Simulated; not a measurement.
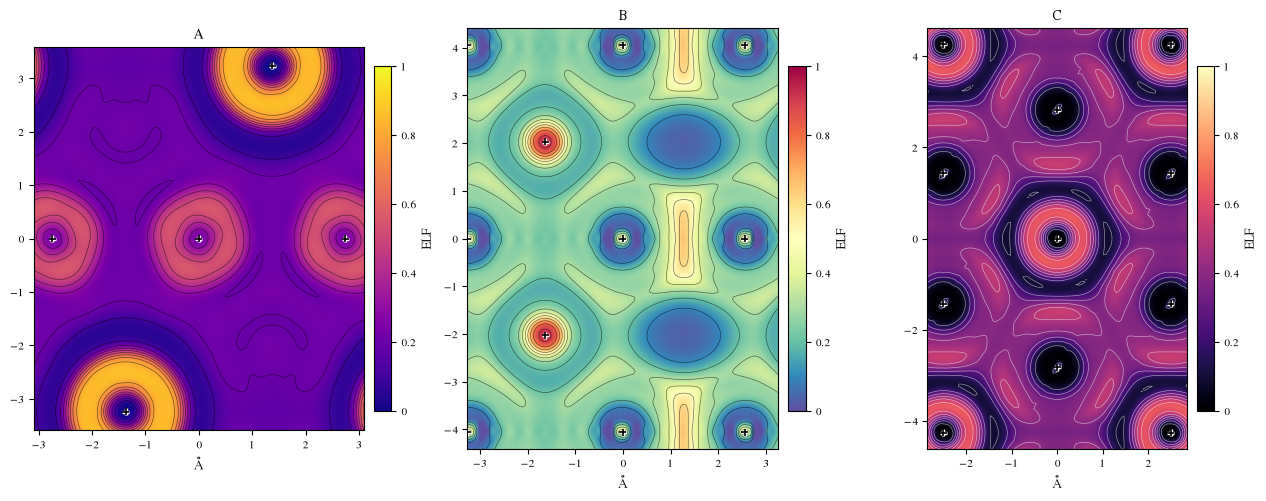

The electron localisation function of 3 systems, each on a plane through atoms (crosses mark nuclei in the plane).

Level of theory: DFT PBEsol, scalar-relativistic, plane waves, PAW.

System 1: Ga2Cu, the (110) plane of the conventional cell. Space group P4/mmm; changed on purpose from its base cell (volume × 1.06, shape and atoms relaxed); computed pressure about −5 GPa in this cell; computed without spin polarisation.

```yaml
crystal:
  lattice:
    - [2.86828, 0.00000, 0.00000]
    - [0.00000, 2.86828, 0.00000]
    - [0.00000, 0.00000, 5.81760]
  atoms:
    - { symbol: Ga, position: [0.50000, 0.50000, 0.28066] }
    - { symbol: Ga, position: [0.50000, 0.50000, 0.71934] }
    - { symbol: Cu, position: [0.00000, 0.00000, 0.00000] }
```

System 2: SrPd5, the (101̄) plane of the conventional cell. Space group P6/mmm; changed on purpose from its base cell (volume × 1.06, shape and atoms relaxed); computed pressure about −6 GPa in this cell.

```cif
data_structure
_symmetry_space_group_name_H-M 'P 1'
_symmetry_Int_Tables_number 1
_cell_length_a 5.4867
_cell_length_b 5.4867
_cell_length_c 4.4089
_cell_angle_alpha 90.000
_cell_angle_beta 90.000
_cell_angle_gamma 120.000
_cell_volume 114.94
loop_
_atom_site_label
_atom_site_type_symbol
_atom_site_fract_x
_atom_site_fract_y
_atom_site_fract_z
_atom_site_occupancy
Sr1 Sr 0.00000 0.00000 0.00000 1
Pd1 Pd 0.33333 0.66667 0.00000 1
Pd2 Pd 0.66667 0.33333 0.00000 1
Pd3 Pd 0.50000 0.00000 0.50000 1
Pd4 Pd 0.50000 0.50000 0.50000 1
Pd5 Pd 0.00000 0.50000 0.50000 1
```

System 3: TiGe2, the (001) plane of the conventional cell. Space group Fddd; computed without spin polarisation.

**Which map belongs to which system?**

Panel A is system 2, SrPd5: the plane holds Sr and Pd. Pd–Pd (2.74 Å): the ELF is about 0.20 at the midpoint; no shared electron pair shows on this line. Panel B is system 1, Ga2Cu: the plane holds Ga and Cu. Ga–Ga (2.55 Å): the ELF peaks at about 0.65 between the atoms. Panel C is system 3, TiGe2: the plane holds Ti and Ge. Ti–Ge (2.83 Å): the ELF is about 0.40 at the midpoint.

Wall times: PBEsol single point (6 atoms), 3.2 s on 4 threads; PBEsol fixed-volume relaxation (2 runs, 3 to 6 atoms), 58 to 94 s each on one thread. They ran on various AMD EPYC, Arm Neoverse and Intel Xeon processors. Launch command of the longest: `dft run input.yaml --threads 1 --pin off --max-ram 2560MiB --backend cpu --events-out ev --progress --plain --runs-dir out`. The times give a sense of scale, and aren't a controlled comparison. The hosts were shared, and the program was a development build.
